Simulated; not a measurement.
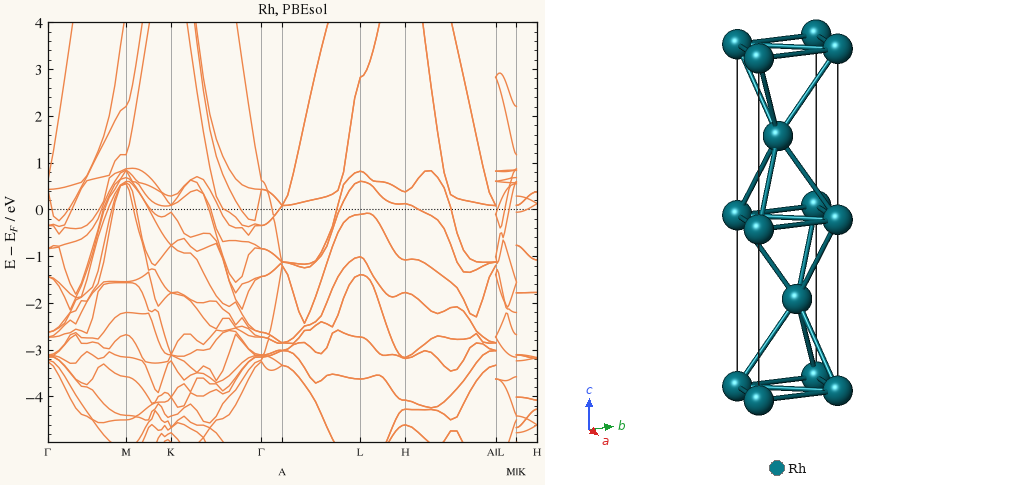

Band structure, beside the structure. Energies are counted from the Fermi level.

The material is Rh, space group P6_3/mmc, 4 atoms in the cell; a = 2.692 Å, c = 8.798 Å (hexagonal axes).

Level of theory: PBEsol, built-in PAW, no spin polarisation, no spin-orbit coupling, 11×11×3 k mesh, 420 eV cutoff, Fermi-Dirac smearing of 0.05 eV.

> Metal, semiconductor or insulator?

A metal: bands cross the Fermi level along this path.

> Which levels at M lie nearest to the Fermi level?

At M the nearest levels lie 1.54 eV below and 0.55 eV above the Fermi level.

The PAW data sets were made with another functional. The k mesh is thin for a metal, so its Fermi level is uncertain. The cell is at −6 GPa in this functional. This isn't the form of Rh at room conditions, which is fcc. Bands are joined in order of energy, so crossings between the computed points show as kinks or gaps.

Run time: the PBEsol band structure behind this (4 atoms in its input) took 7.6 s (wall time) on 2 threads of Arm Neoverse V2, with a peak memory of 0.41 GiB. The host was shared with other jobs. The program was a development build.
